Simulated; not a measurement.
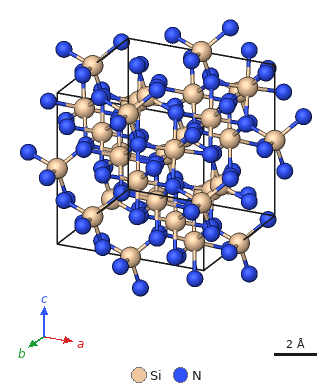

This is the input geometry for a relaxation of solid Si3N4 (set up in Fd-3m). The picture is a ball-and-stick view of the conventional cell (4 times the calculation's cell), seen from a free direction. Lengths and directions refer to the drawn axes.

Theory: DFT PBEsol, scalar-relativistic, plane waves, PAW.

Input file:
```yaml
crystal:
  lattice:
    - [0.0, 3.893718, 3.893718]
    - [3.893718, 0.0, 3.893718]
    - [3.893718, 3.893718, 0.0]
  atoms:
    - { symbol: Si, position: [0.125, 0.125, 0.625] }
    - { symbol: Si, position: [0.125, 0.625, 0.125] }
    - { symbol: Si, position: [0.625, 0.125, 0.125] }
    - { symbol: Si, position: [0.125, 0.125, 0.125] }
    - { symbol: Si, position: [0.75, 0.75, 0.75] }
    - { symbol: Si, position: [0.5, 0.5, 0.5] }
    - { symbol: "N", position: [0.367563, 0.367563, 0.367563] }
    - { symbol: "N", position: [0.352689, 0.882437, 0.882437] }
    - { symbol: "N", position: [0.882437, 0.882437, 0.352689] }
    - { symbol: "N", position: [0.882437, 0.352689, 0.882437] }
    - { symbol: "N", position: [0.367563, 0.367563, 0.897311] }
    - { symbol: "N", position: [0.367563, 0.897311, 0.367563] }
    - { symbol: "N", position: [0.882437, 0.882437, 0.882437] }
    - { symbol: "N", position: [0.897311, 0.367563, 0.367563] }
basis:
  ecutwfc: 420
kpoints:
  mp_grid: { grid: [6, 6, 6] }
hamiltonian:
  xc: pbesol
scf:
  occupations: { method: gaussian, width: 0.02 }
output:
  forces: true
  stress: true
  eigenvalues: true
  write_density: true
  write_potential: true
  elf: true
  volumetric_format: npy
relax:
  adjacent_minimum: "off"
  f_tol: 0.005
  max_steps: 80
  cell: { stress_tol: 0.05 }
```

Launched with:
```bash
dft run input.yaml --threads 4 --pin off --max-ram 10240MiB --backend cpu --events-out ev --progress --plain --runs-dir out
```

Q: Where does the relaxation end?

A: The energy falls by 2.3 meV per atom in 4 accepted moves (7 points after the start). The largest force component goes from 0.038 to 0.00018 eV/Å. Pressure: −5.09 GPa at the start and −0.04 GPa at the end. The line search rejected the trial step at point 5 of the run, counted from 0. At 2 points the geometry stayed and the basis and grid were re-selected for the new cell (energy shift of 0.5 meV per atom at most each time). The atoms keep their places relative to the cell (all moves are under 0.005 Å). The volume changes by −1.7 %, with a = b = c 7.787 → 7.744 Å (−0.6 %). Among the contacts that change: Si1–N10 1.891 → 1.880 Å, Si5–N10 1.786 → 1.777 Å. The space group stays Fd-3m (No. 227).

Cost: a run of the PBEsol cell relaxation behind this (14 atoms in its input) needed 23 s of wall time on 4 threads of Arm Neoverse N1, with a peak memory of 0.5 GiB. The host was shared, and the program was a development build.
